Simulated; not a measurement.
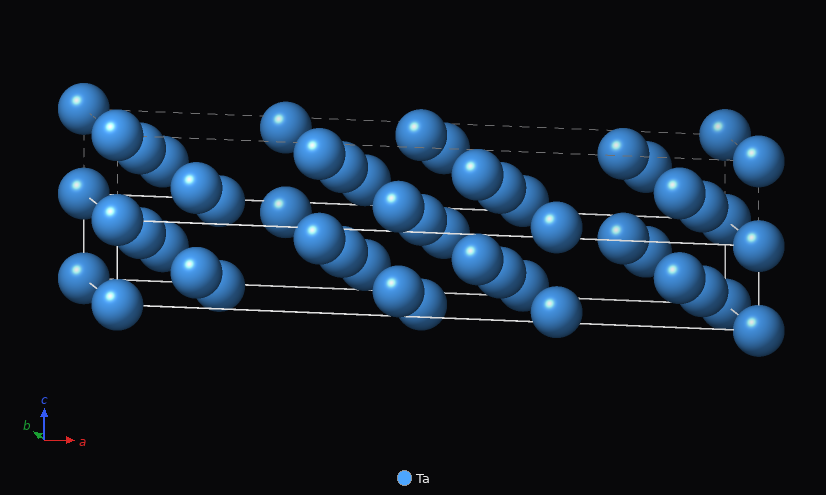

Spheres-only representation of a periodic structure, projected slightly off an axis. Solid lines give the conventional unit cell, repeated here 1×1×2 times. Cell: a = 21.959 Å, b = 4.671 Å, c = 2.860 Å, α = 90.00°, β = 94.98°, γ = 90.00°.

The element is tantalum. The symmetry is that of C2/m (No. 12), on a base-centred monoclinic lattice. The cell holds 14 atoms.

The cell started as a structure as deposited in the Crystallography Open Database. The crystal was then opened or pressed together across a cut. The program was used for an electronic-structure calculation on it.

At this level of theory the run's own cell isn't at rest (stretched, at -6 GPa and forces up to 0.9 eV/Å), so its distances can differ from those at equilibrium, the more so the softer the solid.

Time and hardware: the PBE single point behind this (7 atoms in its input) took 70 s on 2 threads of Arm Neoverse V2, with a peak memory of 1.9 GiB. The host was shared, and the program was a development build.
